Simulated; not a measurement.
# Calculations on InP3

Part 1: Relaxation

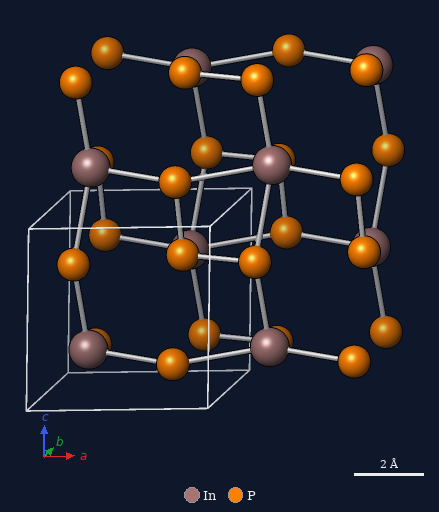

This is the input geometry for a relaxation of crystalline InP3 (set up in R-3m). A ball-and-stick model of the cell of the calculation, repeated 2 × 1 × 2 with one cell outlined, seen slightly off an axis.

These are results of DFT r2SCAN, scalar-relativistic, plane waves, PAW, not measurements.

Input
```yaml
crystal:
  lattice:
    - [3.7244993001, 2.1503406735, 3.295]
    - [-3.7244993001, 2.1503406735, 3.295]
    - [0.0, -4.300681347, 3.295]
  atoms:
    - { symbol: In, position: [0.2755, 0.2755, 0.2755] }
    - { symbol: In, position: [0.7245, 0.7245, 0.7245] }
    - { symbol: P, position: [0.7963, 0.2414, 0.7963] }
    - { symbol: P, position: [0.7963, 0.7963, 0.2414] }
    - { symbol: P, position: [0.2414, 0.7963, 0.7963] }
    - { symbol: P, position: [0.2037, 0.7586, 0.2037] }
    - { symbol: P, position: [0.7586, 0.2037, 0.2037] }
    - { symbol: P, position: [0.2037, 0.2037, 0.7586] }
basis:
  ecutwfc: 500
kpoints:
  mp_grid: { grid: [6, 6, 6] }
hamiltonian:
  xc: r2scan
scf:
  occupations: { method: gaussian, width: 0.01 }
output:
  forces: true
  stress: true
  eigenvalues: true
relax:
  adjacent_minimum: "off"
  f_tol: 0.005
  max_steps: 80
  cell: { stress_tol: 0.05 }
```

Run as
```bash
dft run input.yaml --threads 2 --pin off --max-ram 5120MiB --backend cpu --events-out ev --progress --plain --runs-dir out
```

Q: Where does the relaxation end?

A: After 5 accepted moves (6 points after the start) the energy has fallen by 32.6 meV per cell of the calculation. Largest force component: 0.066 eV/Å at the start, 0.0019 eV/Å at the end. Pressure: 1.58 GPa at the start and 0.01 GPa at the end. At 1 point the geometry stayed and the basis and grid were re-selected for the new cell (energy shift of 0.6 meV per cell of the calculation at most each time). The largest moves relative to the cell, 0.056 Å, are those of In1 and In2. In1 goes along [−1 −1 −1]. Largest moves by element: In 0.056 Å, P 0.024 Å. The drawn cell changes as follows: a = b = c 5.418 → 5.480 Å (+1.1 %), α 86.9° → 86.1°, β 86.9° → 86.1°, γ 86.9° → 86.1°; the volume changes by +3.2 %. Some distances before and after: In1–P6 2.636 → 2.667 Å, In1–P6 (another image) 2.898 → 2.920 Å. The space group stays R-3m (No. 166).

After the run, drawn alike:

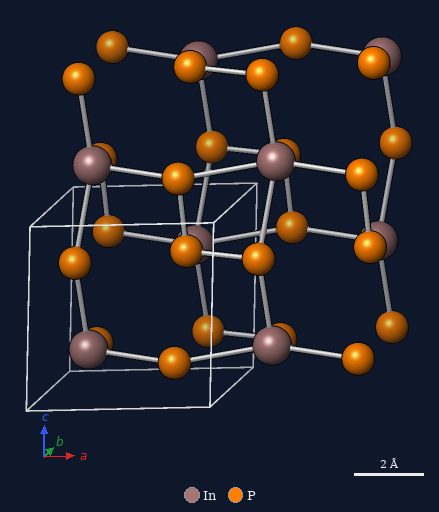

Part 2: Relaxation

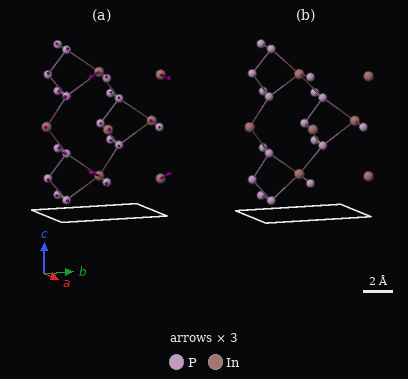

The structure of a slab of composition InP3 (cut from the R-3m phase) before (left) and after (right) a relaxation, at one scale. The purple arrows give the displacements, magnified 3 times.

Style: ball-and-stick. Shown: the cell of the calculation, outlined in the plane, without the vacuum (origin shifted), slightly off an axis.

Case: (1 1 0) slab, atoms relaxed. The slab is the (1 1 0) face of InP3.

The calculation used an electronic-structure code, DFT PBEsol, scalar-relativistic, plane waves, PAW. (plane-wave cutoff 420 eV; k-point mesh 7 × 5 × 1; occupations gaussian; smearing width 0.1 eV; no spin polarisation; dipole correction; atoms relaxed in a fixed cell; force threshold 0.02 eV/Å; at most 60 steps)

### Summarise the run.

The largest moves relative to the layer's centre, 0.33 Å, are those of In atoms. By element the largest moves are In 0.33 Å, P 0.11 Å. The cell doesn't change. Some distances before and after: In–P 2.867 → 2.654 Å, In–P 2.867 → 2.717 Å, In–P 2.637 → 2.595 Å, In–P 2.637 → 2.677 Å. Bond angles that change, for instance: P–In–P 91.3° → 99.9°, In–P–P 94.8° → 86.7°, P–In–P 70.7° → 78.6°. The energy falls by 0.806 eV per cell of the calculation in 5 geometry steps. Largest force component: 0.93 eV/Å at the start, 0.0069 eV/Å at the end. The run took 40 min on 2 threads of AMD EPYC (Zen 3) (shared host), peak memory 2.6 GiB.

Part 3: A change

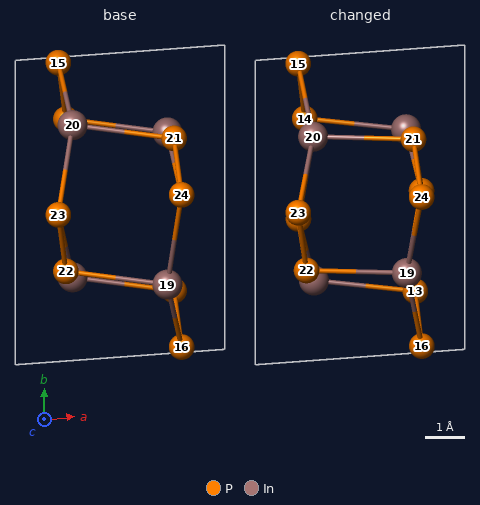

Left: a (1 1 0) slab of InP3 as cut from the relaxed bulk. Right: the same structure after one change, at the same scale. Style: ball-and-stick. Shown: the cell of the calculation, outlined in the plane, without the vacuum, along the c axis.

All numbers below come from DFT PBEsol, scalar-relativistic, plane waves, PAW. Set-up: plane-wave cutoff 420 eV; occupations gaussian; smearing width 0.1 eV; no spin polarisation. The k-mesh is chosen for each cell (7×5×9, 7×5×1).

The atoms of the slab are relaxed at the bulk's in-plane cell.

And its effect?

The surface energy (mean of the two faces) falls from 0.87 to 0.72 J/m². The top spacing, between the P2 and In2P2 planes, goes from 1.66 to 1.73 Å (+4.5 %), the bottom one (P2 to In2P2) from 1.66 to 1.73 Å (+4.5 %). The cell doesn't change. The largest moves relative to the layer's centre, 0.33 Å, are those of In atoms. By element the largest moves are In 0.33 Å, P 0.11 Å. Among the bonded contacts that change: In–P 2.867 → 2.654 to 2.859 Å, In–P 2.637 → 2.595 to 2.677 Å, P–P 2.214 → 2.208 to 2.240 Å.
